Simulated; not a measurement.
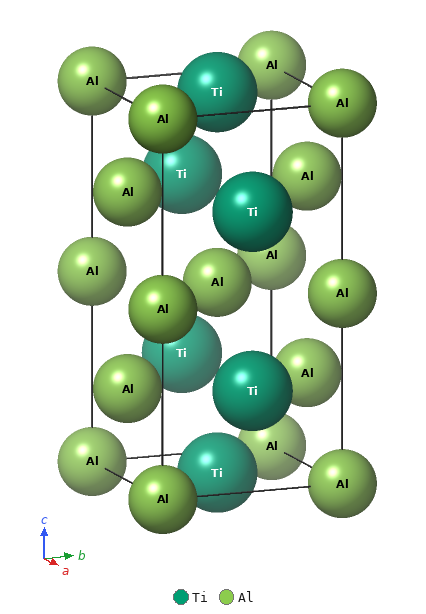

A spheres-only rendering, viewed slightly off an axis. One conventional unit cell is framed, with atoms on its boundary repeated. Cell: a = 3.89 Å, b = 4.00 Å, c = 8.05 Å, α = 90.00°, β = 90.00°, γ = 90.00°.

The structure comes from a structure listed in the Materials Project. Earlier steps of the study, as a rule a relaxation of our own, may have changed the cell and positions, so they can lie some per cent off the listed ones. It went into a calculation with the program.

**Give a description of the structure.**

The formula is Ti₃Al₅. Its lattice is primitive orthorhombic, its space group Pmmm (No. 47). There are 8 atoms in the cell: 3 Ti, 5 Al. Ti takes two kinds of site: 2r with ten Al and two Ti (about 2.7 to 2.9 Å to Al, 2.9 Å to Ti); 1f with eight Al and four Ti in a cuboctahedral arrangement (about 2.8 Å to Al, 2.9 Å to Ti).

Level of theory and settings: DFT PBEsol, scalar-relativistic, plane waves, PAW, a 420 eV plane-wave basis, a 10×10×6 sampling of the Brillouin zone, Gaussian smearing of 0.1 eV, no spin polarisation.

**Is it conducting or gapped at this level?**

No gap: in this calculation bands cross the Fermi level.

**List the Bader charges.**

Ti +0.63 to +0.66 e; Al -0.45 to -0.26 e.

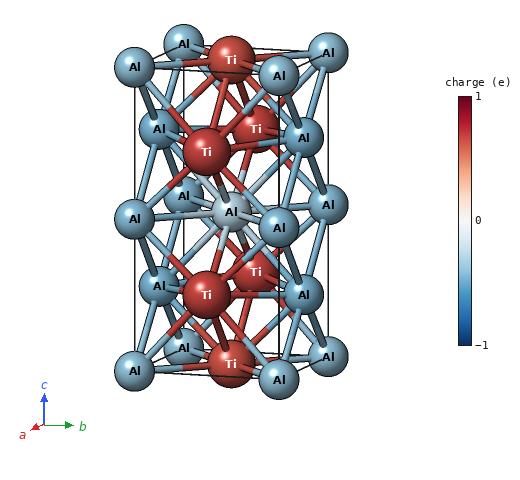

The atoms coloured by those charges. The run's cell of 8 atoms is drawn.

**Is this the optimised geometry for these settings?**

Yes. All forces vanish to within 0.01 eV/Å. The pressure is 0.0 GPa, close to zero.

Time and hardware: the PBEsol single point behind this (8 atoms in its input) took 60 s on 2 threads of Intel Xeon 6975P-C (Granite Rapids), with a peak memory of 1.3 GiB. Launch command: `dft run input.yaml --threads 2 --pin off --max-ram 5120MiB --backend cpu --events-out ev --progress --plain --runs-dir out`. The host was shared with other jobs. The program was a development build.
